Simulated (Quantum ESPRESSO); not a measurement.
**Geometry relaxation of Te (part 1 of 3)**

Te (P3₁21, 3 atoms in the cell), computed with Kohn-Sham DFT of a periodic cell, BEEF-vdW, GBRV 1.5 PBEsol, no spin polarisation (Quantum ESPRESSO 7.5).

The structure derives from an entry of the Crystallography Open Database.

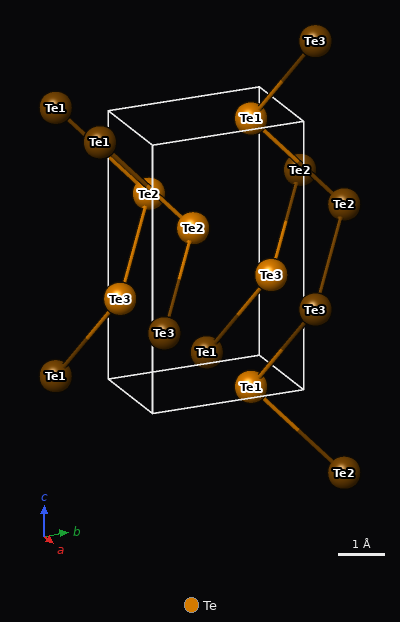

*The starting structure (ball-and-stick view of the cell of the calculation, seen slightly off an axis; neighbours outside the cell are drawn fainter; atoms are numbered from 1 in the order of the input). An atom can appear more than once, as a periodic image.*

Input file:
```
&CONTROL
  calculation = 'relax'
  prefix = 'pwscf'
  outdir = './tmp'
  pseudo_dir = './pseudo'
  tprnfor = .true.
  disk_io = 'low'
  nstep = 40
  forc_conv_thr = 0.0004
  etot_conv_thr = 1d-05
/
&SYSTEM
  ibrav = 0
  nat = 3
  ntyp = 1
  ecutwfc = 45
  ecutrho = 360
  nbnd = 15
  input_dft = 'beef-vdw'
  occupations = 'smearing'
  smearing = 'fd'
  degauss = 0.00734986
/
&ELECTRONS
  conv_thr = 6d-10
  electron_maxstep = 120
  mixing_beta = 0.5
/
&IONS
  ion_dynamics = 'bfgs'
/
ATOMIC_SPECIES
Te   127.6000 te_pbesol_v1.uspp.F.UPF
CELL_PARAMETERS angstrom
   4.4540000000    0.0000000000    0.0000000000
  -2.2270000000    3.8572771485    0.0000000000
   0.0000000000    0.0000000000    5.9240000000
ATOMIC_POSITIONS angstrom
Te     1.6279370000    2.8196695956    0.0000000000
Te    -0.5990630000    1.0376075529    3.9493333335
Te     1.1981260000    0.0000000000    1.9746666665
K_POINTS automatic
4 4 3 0 0 0
```

Command:
```bash
OMP_NUM_THREADS=1 pw.x -in pw.in > pw.out
```

The program's output:
```
This program is part of the open-source Quantum ESPRESSO suite
     for quantum simulation of materials; please cite
         "P. Giannozzi et al., J. Phys.:Condens. Matter 21 395502 (2009);
         "P. Giannozzi et al., J. Phys.:Condens. Matter 29 465901 (2017);
         "P. Giannozzi et al., J. Chem. Phys. 152 154105 (2020);
          URL
     in publications or presentations arising from this work. More details at

     **************************************************************************
     Initializing libbeef V0.1.2 with the BEEF-vdW functional.
     Citation: Wellendorff et al., PRB 85, 235149 (2012).
     **************************************************************************

     IMPORTANT: XC functional enforced from input :
     Exchange-correlation= BEEF-VDW
                           (   1   4  43  14   2   0   0)
     Any further DFT definition will be discarded
     Please, verify this is what you really want

     Message from routine setup:
     using ibrav=0 with symmetry is DISCOURAGED, use correct ibrav instead

     G-vector sticks info
     --------------------
     sticks:   dense  smooth     PW     G-vecs:    dense   smooth      PW
     Sum        1765     871    253                79399    27857    4261

     Using Slab Decomposition

     bravais-lattice index     =            0
     lattice parameter (alat)  =       8.4168  a.u.
     unit-cell volume          =     686.8196 (a.u.)^3
     number of atoms/cell      =            3
     number of atomic types    =            1
     number of electrons       =        18.00
     number of Kohn-Sham states=           15
     kinetic-energy cutoff     =      45.0000  Ry
     charge density cutoff     =     360.0000  Ry
     scf convergence threshold =      6.0E-10
     mixing beta               =       0.5000
     number of iterations used =            8  plain     mixing
     energy convergence thresh.=      1.0E-05
     force convergence thresh. =      4.0E-04
     Exchange-correlation= BEEF-VDW
                           (   1   4  43  14   2   0   0)
     nstep                     =           40

     celldm(1)=   8.416840  celldm(2)=   0.000000  celldm(3)=   0.000000
     celldm(4)=   0.000000  celldm(5)=   0.000000  celldm(6)=   0.000000

     crystal axes: (cart. coord. in units of alat)
               a(1) = (   1.000000   0.000000   0.000000 )
               a(2) = (  -0.500000   0.866025   0.000000 )
               a(3) = (   0.000000   0.000000   1.330040 )

     reciprocal axes: (cart. coord. in units 2 pi/alat)
               b(1) = (  1.000000  0.577350 -0.000000 )
               b(2) = (  0.000000  1.154701  0.000000 )
               b(3) = (  0.000000 -0.000000  0.751857 )

     PseudoPot. # 1 for Te read from file:
     te_pbesol_v1.uspp.F.UPF
     Pseudo is Ultrasoft + core correction, Zval =  6.0
     Generated by new atomic code, or converted to UPF format
     Using radial grid of  891 points,  5 beta functions with:
                l(1) =   0
                l(2) =   0
                l(3) =   1
                l(4) =   1
                l(5) =   2
     Q(r) pseudized with  6 coefficients,  rinner =    1.800   1.800   1.800
                                                       1.800   1.800

     atomic species   valence    mass     pseudopotential
     Te                6.00   127.60000     Te( 1.00)

      6 Sym. Ops. (no inversion) found ( 4 have fractional translation)

   Cartesian axes

     site n.     atom                  positions (alat units)
         1        Te     tau(   1) = (   0.3655000   0.6330646   0.0000000  )
         2        Te     tau(   2) = (  -0.1345000   0.2329608   0.8866936  )
         3        Te     tau(   3) = (   0.2690000   0.0000000   0.4433468  )

     number of k points=     9  Fermi-Dirac smearing, width (Ry)=  0.0073
                       cart. coord. in units 2pi/alat
        k(    1) = (   0.0000000   0.0000000   0.0000000), wk =   0.0416667
        k(    2) = (   0.0000000   0.0000000   0.2506190), wk =   0.0833333
        k(    3) = (   0.0000000   0.2886751   0.0000000), wk =   0.2500000
        k(    4) = (   0.0000000   0.2886751   0.2506190), wk =   0.2500000
        k(    5) = (   0.0000000  -0.5773503   0.0000000), wk =   0.1250000
        k(    6) = (   0.0000000  -0.5773503   0.2506190), wk =   0.2500000
        k(    7) = (   0.2500000   0.4330127   0.0000000), wk =   0.2500000
        k(    8) = (   0.2500000   0.4330127   0.2506190), wk =   0.5000000
        k(    9) = (   0.0000000   0.2886751  -0.2506190), wk =   0.2500000

     Dense  grid:    79399 G-vectors     FFT dimensions: (  54,  54,  72)

     Smooth grid:    27857 G-vectors     FFT dimensions: (  36,  36,  48)

     Initial potential from superposition of free atoms

     starting charge      17.9994, renormalised to      18.0000

     %%%%%%%%%%%%%%%%%%%%%%%%%%%%%%%%%%%%%%%%%%%%%%%%%%%%%%%%%%%%%%%%%%%%%%%%
     %                                                                      %
     % You are using vdW-DF, which was implemented by the Thonhauser group. %
     % Please cite the following two papers that made this development      %
     % possible and the two reviews that describe the various versions:     %
     %                                                                      %
     %   T. Thonhauser et al., PRL 115, 136402 (2015).                      %
     %   T. Thonhauser et al., PRB 76, 125112 (2007).                       %
     %   K. Berland et al., Rep. Prog. Phys. 78, 066501 (2015).             %
     %   D.C. Langreth et al., J. Phys.: Condens. Matter 21, 084203 (2009). %
     %                                                                      %
     % If you are calculating stress with vdW-DF, please also cite:         %
     %                                                                      %
     %   R. Sabatini et al., J. Phys.: Condens. Matter 24, 424209 (2012).   %
     %                                                                      %
     %%%%%%%%%%%%%%%%%%%%%%%%%%%%%%%%%%%%%%%%%%%%%%%%%%%%%%%%%%%%%%%%%%%%%%%%

     %%%%%%%%%%%%%%%%%%%%%%%%%%%%%%%%%%%%%%%%%%%%%%%%%%%%%%%%%%%%%%%%%%%%%%%%
     %                                                                      %
     %  vdW-DF NEWS:                                                        %
     %                                                                      %
     %  * vdW-DF3 is now available. DOI: 10.1021/acs.jctc.0c00471           %
     %    use with input_dft = 'vdW-DF3-opt1' or 'vdW-DF3-opt2'             %
     %                                                                      %
     %  * Unscreened and range-separated hybrid vdW-DF-cx functionals       %
     %    DOI: 10.1063/1.4986522 and 10.1088/1361-648X/ac2ad2               %
     %    use with input_dft = 'vdW-DF-cx0'    and 'vdW-DF-ahcx'            %
     %  * Unscreened and range-separated hybrid vdW-DF2-b86r functionals    %
     %    DOI: 10.1063/1.4986522 and DOI: 10.1103/PhysRevX.12.041003        %
     %    use with input_dft = 'vdW-DF2-br0' and 'vdW-DF2-ahbr'             %
     %                                                                      %
     %%%%%%%%%%%%%%%%%%%%%%%%%%%%%%%%%%%%%%%%%%%%%%%%%%%%%%%%%%%%%%%%%%%%%%%%

     Starting wfcs are   12 randomized atomic wfcs +    3 random wfcs

     Self-consistent Calculation

     iteration #  1     ecut=    45.00 Ry     beta= 0.50
     Davidson diagonalization with overlap
     ethr =  1.00E-02,  avg # of iterations =  6.6

     Threshold (ethr) on eigenvalues was too large:
     Diagonalizing with lowered threshold

     Davidson diagonalization with overlap
     ethr =  9.21E-05,  avg # of iterations =  8.7

     total energy              =     -81.17516354 Ry
     estimated scf accuracy    <       0.01608693 Ry

     iteration #  2     ecut=    45.00 Ry     beta= 0.50
     Davidson diagonalization with overlap
     ethr =  8.94E-05,  avg # of iterations =  1.0

     total energy              =     -81.17614610 Ry
     estimated scf accuracy    <       0.00339877 Ry

     iteration #  3     ecut=    45.00 Ry     beta= 0.50
     Davidson diagonalization with overlap
     ethr =  1.89E-05,  avg # of iterations =  2.7

     total energy              =     -81.17639414 Ry
     estimated scf accuracy    <       0.00009180 Ry

     iteration #  4     ecut=    45.00 Ry     beta= 0.50
     Davidson diagonalization with overlap
     ethr =  5.10E-07,  avg # of iterations =  4.3

     total energy              =     -81.17643593 Ry
     estimated scf accuracy    <       0.00001080 Ry

     iteration #  5     ecut=    45.00 Ry     beta= 0.50
     Davidson diagonalization with overlap
     ethr =  6.00E-08,  avg # of iterations =  2.9

     total energy              =     -81.17643878 Ry
     estimated scf accuracy    <       0.00000150 Ry

     iteration #  6     ecut=    45.00 Ry     beta= 0.50
     Davidson diagonalization with overlap
     ethr =  8.33E-09,  avg # of iterations =  2.3

     total energy              =     -81.17643919 Ry
     estimated scf accuracy    <       0.00000002 Ry

     iteration #  7     ecut=    45.00 Ry     beta= 0.50
     Davidson diagonalization with overlap
     ethr =  1.33E-10,  avg # of iterations =  4.7

     total energy              =     -81.17643924 Ry
     estimated scf accuracy    <          7.4E-09 Ry

     iteration #  8     ecut=    45.00 Ry     beta= 0.50
     Davidson diagonalization with overlap
     ethr =  4.10E-11,  avg # of iterations =  2.0

     total energy              =     -81.17643925 Ry
     estimated scf accuracy    <          1.4E-09 Ry

     iteration #  9     ecut=    45.00 Ry     beta= 0.50
     Davidson diagonalization with overlap
     ethr =  7.92E-12,  avg # of iterations =  2.0

     End of self-consistent calculation

          k = 0.0000 0.0000 0.0000 (  3473 PWs)   bands (ev):

    -7.7848  -4.5409  -4.5409   2.8497   3.1165   3.1165   4.2148   4.2148
     5.0355   6.9221   6.9221   7.5409  11.0324  11.0324  12.0980

          k = 0.0000 0.0000 0.2506 (  3468 PWs)   bands (ev):

    -7.3908  -6.2511  -2.8443   2.1858   3.0593   3.3671   4.4790   4.5885
     4.9883   6.4376   6.4826   6.7606  10.2409  11.3178  11.6181

          k = 0.0000 0.2887 0.0000 (  3482 PWs)   bands (ev):

    -7.3903  -4.7348  -4.4512   1.3415   2.0279   2.5306   4.3472   4.8783
     5.0559   6.7453   6.9728   7.7464   9.8435  11.4541  12.5641

          k = 0.0000 0.2887 0.2506 (  3505 PWs)   bands (ev):

    -7.0161  -6.0344  -3.3884   1.2724   1.8983   2.7691   4.3544   4.4167
     5.2728   6.7367   7.3088   7.3503   9.8246  12.1282  12.6229

          k = 0.0000-0.5774 0.0000 (  3496 PWs)   bands (ev):

    -6.7608  -5.2693  -4.3454   1.1020   1.5070   2.3425   2.4118   4.8448
     5.0549   6.7415   6.8024   8.9594   9.5421  13.5508  14.7419

          k = 0.0000-0.5774 0.2506 (  3514 PWs)   bands (ev):

    -6.4961  -5.7020  -4.2479   0.4788   1.7424   2.3913   3.8003   4.0093
     4.6579   7.3519   7.7585   8.2372  10.1345  11.9054  14.5155

          k = 0.2500 0.4330 0.0000 (  3513 PWs)   bands (ev):

    -6.8001  -4.9770  -4.6348   1.2872   1.3269   2.6257   3.2946   3.6072
     3.6864   8.0873   8.4259   8.5811  10.4697  10.9393  13.5940

          k = 0.2500 0.4330 0.2506 (  3508 PWs)   bands (ev):

    -6.5049  -5.7167  -4.1855   0.7950   1.2692   1.8669   3.5268   4.8919
     5.5789   6.6368   7.4457   8.5084  10.8878  11.6241  12.8832

          k = 0.0000 0.2887-0.2506 (  3505 PWs)   bands (ev):

    -7.0387  -5.9710  -3.5117   1.7125   2.3921   2.9073   3.3805   3.8779
     4.4033   7.3640   7.8879   8.4326  10.9475  11.4779  11.6886

     the Fermi energy is     6.0458 ev

!    total energy              =     -81.17643925 Ry
     estimated scf accuracy    <          9.3E-12 Ry
     smearing contrib. (-TS)   =      -0.00041802 Ry
     internal energy E=F+TS    =     -81.17602123 Ry

     The total energy is F=E-TS. E is the sum of the following terms:
     one-electron contribution =      10.04941892 Ry
     hartree contribution      =       3.30987607 Ry
     xc contribution           =     -44.92069129 Ry
     ewald contribution        =     -49.61462494 Ry

     convergence has been achieved in   9 iterations

     Forces acting on atoms (cartesian axes, Ry/au):

     atom    1 type  1   force =    -0.00331843   -0.00574769   -0.00000000
     atom    2 type  1   force =    -0.00331843    0.00574769    0.00000000
     atom    3 type  1   force =     0.00663686   -0.00000000    0.00000000

     Total force =     0.011495     Total SCF correction =     0.000001

     BFGS Geometry Optimization
     Energy error            =      1.3E-04 Ry
     Gradient error          =      6.6E-03 Ry/Bohr

     number of scf cycles    =   1
     number of bfgs steps    =   0

     energy             new  =     -81.1764392534 Ry

     new trust radius        =       0.0066368599 bohr
     new conv_thr            =       0.0000000006 Ry

ATOMIC_POSITIONS (angstrom)
Te               1.6261809625        2.8166280494       -0.0000000000
Te              -0.6008190375        1.0406490991        3.9493333335
Te               1.2016380750        0.0000000000        1.9746666665

     NEW-OLD atomic charge density approx. for the potential

     Self-consistent Calculation

     iteration #  1     ecut=    45.00 Ry     beta= 0.50
     Davidson diagonalization with overlap
     ethr =  1.00E-06,  avg # of iterations =  2.2

     Threshold (ethr) on eigenvalues was too large:
     Diagonalizing with lowered threshold

     Davidson diagonalization with overlap
     ethr =  9.21E-09,  avg # of iterations =  4.1

     total energy              =     -81.17656217 Ry
     estimated scf accuracy    <       0.00000110 Ry

     iteration #  2     ecut=    45.00 Ry     beta= 0.50
     Davidson diagonalization with overlap
     ethr =  6.11E-09,  avg # of iterations =  1.0

     total energy              =     -81.17656235 Ry
     estimated scf accuracy    <       0.00000021 Ry

     iteration #  3     ecut=    45.00 Ry     beta= 0.50
     Davidson diagonalization with overlap
     ethr =  1.19E-09,  avg # of iterations =  2.0

     total energy              =     -81.17656241 Ry
     estimated scf accuracy    <          7.2E-09 Ry

     iteration #  4     ecut=    45.00 Ry     beta= 0.50
     Davidson diagonalization with overlap
     ethr =  3.98E-11,  avg # of iterations =  2.3

     End of self-consistent calculation

          k = 0.0000 0.0000 0.0000 (  3473 PWs)   bands (ev):

    -7.7762  -4.5380  -4.5380   2.8560   3.1253   3.1253   4.2131   4.2131
     5.0225   6.9202   6.9202   7.5342  11.0386  11.0386  12.1073

          k = 0.0000 0.0000 0.2506 (  3468 PWs)   bands (ev):

    -7.3827  -6.2447  -2.8476   2.2005   3.0636   3.3685   4.4809   4.5955
     4.9854   6.4266   6.4763   6.7493  10.2401  11.3130  11.6075

          k = 0.0000 0.2887 0.0000 (  3482 PWs)   bands (ev):

    -7.3799  -4.7331  -4.4492   1.3457   2.0321   2.5299   4.3527   4.8868
     5.0579   6.7359   6.9636   7.7337   9.8358  11.4578  12.5641

          k = 0.0000 0.2887 0.2506 (  3505 PWs)   bands (ev):

    -7.0063  -6.0278  -3.3931   1.2775   1.9056   2.7689   4.3563   4.4212
     5.2724   6.7345   7.2983   7.3427   9.8157  12.1373  12.6311

          k = 0.0000-0.5774 0.0000 (  3496 PWs)   bands (ev):
```

The BEEF-vdW relaxation behind this (3 atoms in its input) took 2.4 min on one thread of AMD EPYC 7B13 (Zen 3). The host was shared with other jobs, which can slow a run.
